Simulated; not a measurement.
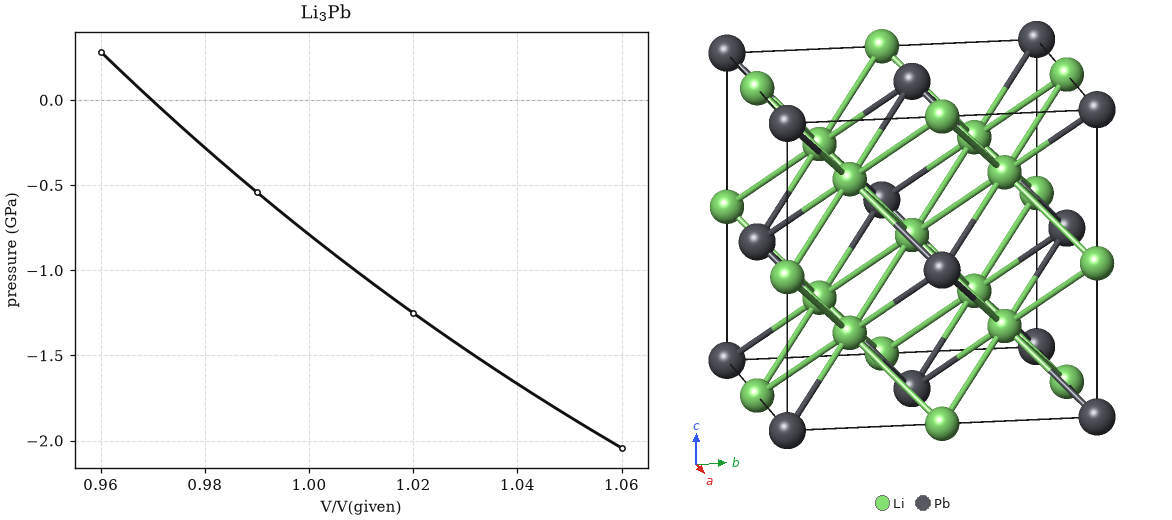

Caption: Pressure against V/V(given) for Li₃Pb, space group Fm-3m (No. 225). The conventional cell is drawn beside the plot.

V(given) is 18.69 Å³/atom.

The pressure falls from 0.283 GPa at V/V(given) 0.96 to −2.043 GPa at 1.06, and changes sign near 0.97.

Method: periodic Kohn-Sham DFT of a crystal at fixed atoms, scaled to the stated factor times the given cell; pressure positive in compression. Level: PBEsol, no spin-orbit coupling.

- method: all-electron PAW
- relativity: scalar
- k mesh: 11×11×11
- occupations: Fermi–Dirac
- smearing width: 0.05 eV
- nucleus: Gaussian

Starting cell:
```cif
data_structure
_symmetry_space_group_name_H-M 'P 1'
_symmetry_Int_Tables_number 1
_cell_length_a 4.7284
_cell_length_b 4.7284
_cell_length_c 4.7284
_cell_angle_alpha 60.000
_cell_angle_beta 60.000
_cell_angle_gamma 60.000
_cell_volume 74.75
loop_
_atom_site_label
_atom_site_type_symbol
_atom_site_fract_x
_atom_site_fract_y
_atom_site_fract_z
_atom_site_occupancy
Li1 Li 0.50000 0.50000 0.50000 1
Li2 Li 0.25000 0.25000 0.25000 1
Li3 Li 0.75000 0.75000 0.75000 1
Pb1 Pb 0.00000 0.00000 0.00000 1
```

Limits of the calculation: no spin-orbit coupling on heavy atoms.

One of the inputs:
```
crystal:
  lattice:
    - [0.0, 3.3656430294, 3.3656430294]
    - [3.3656430294, 0.0, 3.3656430294]
    - [3.3656430294, 3.3656430294, 0.0]
  atoms:
    - { symbol: Li, position: [0.5, 0.5, 0.5] }
    - { symbol: Li, position: [0.25, 0.25, 0.25] }
    - { symbol: Li, position: [0.75, 0.75, 0.75] }
    - { symbol: Pb, position: [0.0, 0.0, 0.0] }
kpoints:
  mp_grid: { grid: [11, 11, 11] }
scf:
  occupations: { method: fermi_dirac, width: 0.05 }
hamiltonian:
  xc: pbesol
  pseudopotentials: { kind: all_electron, datasets: crystal }
output:
  forces: true
  stress: true
  eigenvalues: true
  efg: { contact_densities: true }
```

Launched with:
```bash
dft run input.yaml --threads 1 --pin off --max-ram 4096MiB --backend cpu --events-out ev --progress --plain --runs-dir out
```

Timing: 4 timed runs behind this (inputs of 4 atoms) took 8.1 to 8.7 s of wall time each, on one thread of Arm Neoverse V1. The hosts were shared with other jobs. The program was a development build.
